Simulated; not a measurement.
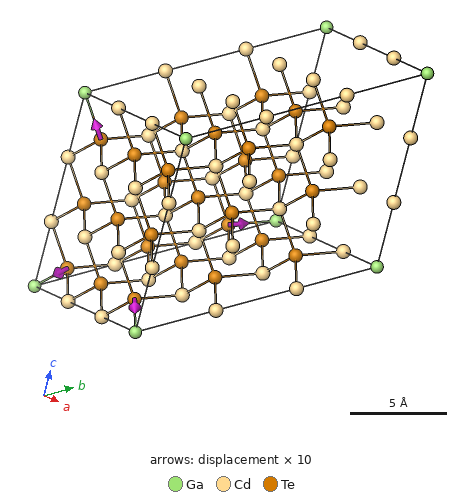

This is a relaxation of a defect cell of composition Cd₂₆GaTe₂₇ (cell charge +1). The starting structure is drawn; purple arrows show the displacements, 10 times their true length.

Style: ball-and-stick. Shown: the cell of the calculation, slightly off an axis.

The calculation used DFT, PBE, plane-wave PAW, default files, scalar-relativistic, frozen cores. Settings: plane-wave cutoff 420 eV; k-point mesh 2 × 2 × 2; occupations fermi dirac; smearing width 0.01 eV; no spin polarisation; potentials kind: paw, frozen_core: stored; atoms relaxed in a fixed cell; force threshold 0.02 eV/Å; at most 50 steps.

Question: What happened in the run?

Answer: The energy falls by 0.306 eV per cell of the calculation in 3 accepted moves (4 points after the start). The largest force component goes from 0.61 to 0.0055 eV/Å. 1 step only repeated the SCF at the same geometry. The largest moves, 0.13 Å, are those of Te atoms. By element the largest moves are Te 0.13 Å, Cd 0.02 Å. Ga stays in place. The lattice vectors keep their values. Some distances before and after: Ga–Te 2.719 → 2.593 Å, Cd–Te 2.719 → 2.768 Å, Cd–Te 2.719 → 2.732 Å. Among the angles between lasting bonds that change: Cd–Te–Cd 109.5° → 107.3°, Ga–Te–Cd 109.5° → 111.6°. Cost: 4.2 min on 4 threads of AMD EPYC 9R14 (Zen 4) (shared host), peak memory 5.9 GiB.

Limits of the set-up: the cell is charged, on a uniform background, and energies carry no finite-size correction.
